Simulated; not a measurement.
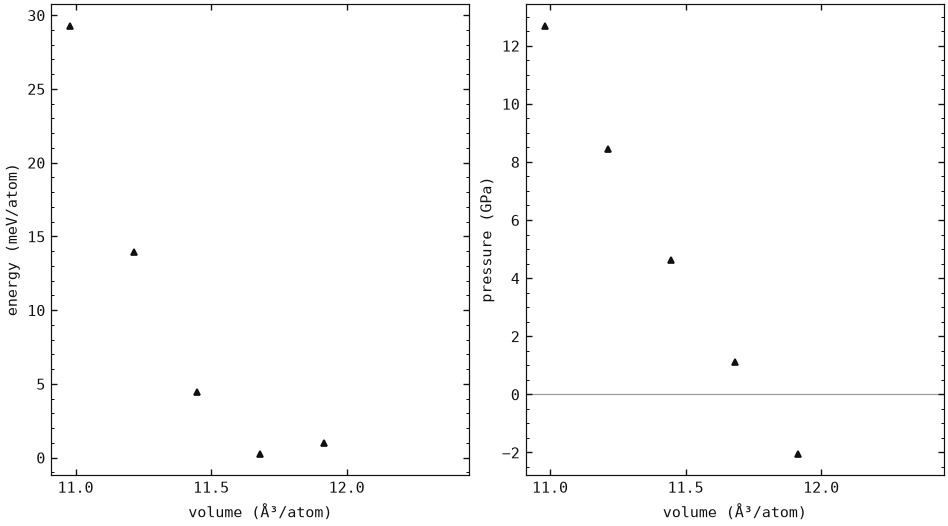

The figure shows the energy and pressure against volume for BP, space group F-43m (No. 216).

Starting cell:
```xyz
2
Lattice="0.0000 2.2690 2.2690 2.2690 0.0000 2.2690 2.2690 2.2690 0.0000" Properties=species:S:1:pos:R:3 pbc="T T T"
P     3.4035    3.4035    3.4035
B     0.0000    0.0000    0.0000
```

Method: plane-wave DFT, no spin polarisation; energies at scaled volumes of the given cell, shape and fractions fixed, counted from the fit's minimum, third-order Birch-Murnaghan fit. Level: PBE.

k mesh 10×10×10; occupations Fermi–Dirac; smearing width 0.05 eV; potentials built-in PAW; wave cutoff 420 eV; density cutoff 1680 eV.

The points at volume 12.15 Å³/atom and 12.38 Å³/atom are left out of the plot. What values does the calculation give there?

| volume (Å³/atom) | energy (meV/atom) | pressure (GPa) |
| --- | --- | --- |
| 12.15 | 6.09 | −4.92 |
| 12.38 | 15.20 | −7.54 |

Cost: a run of the PBE equation of state behind this (2 atoms in its input) took 11 s of wall time on one thread of Intel Xeon at 2.3 GHz. The host was shared with other jobs. The program was a development build.
